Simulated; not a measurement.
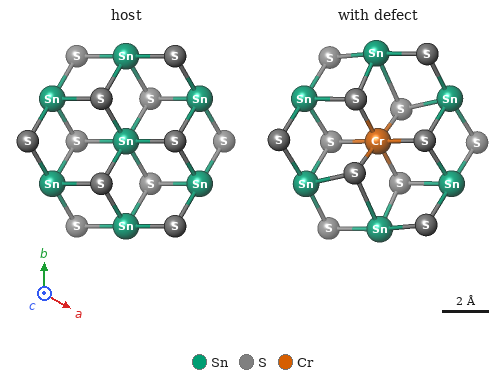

Left: perfect SnS₂. Right: the same region with one point defect, after relaxing the atoms in a supercell of 18 sites. The picture is a ball-and-stick view of the atoms within 4.6 Å of one point, in a slice 3.4 Å thick across the line of sight, seen along the c axis.

All numbers below come from DFT PBE, scalar-relativistic, plane waves, PAW. (plane-wave cutoff 420 eV; k-point mesh 1 × 1 × 1; occupations gaussian; smearing width 0.01 eV; collinear spin) The cell is small and the k-mesh coarse, so the numbers are rough. A uniform background neutralises the charged cell. The axes drawn are those of the host's conventional cell.

Question: Which defect is it?

Answer: A tin atom is replaced by chromium.

The charge state of the cell is +1.

Question: What does the relaxation do around it?

Answer: In the host the Sn atom has 6 S at 2.60 Å; the Cr atom ends with 6 S at 2.26 to 2.47 Å. Of the host's atoms, a sulfur atom moves furthest from its site, by 0.46 Å. The cell's net moment is 1.00 μB.

Wall times with 18 atoms in the input, where recorded: PBE single point, 3.5 s; PBE relaxation, 1.9 min. They ran on 4 threads of Intel Xeon at 2.5 GHz (Skylake/Cascade Lake). The times give a sense of scale, and aren't a controlled comparison. The machines were shared with other jobs. The program was a development build.
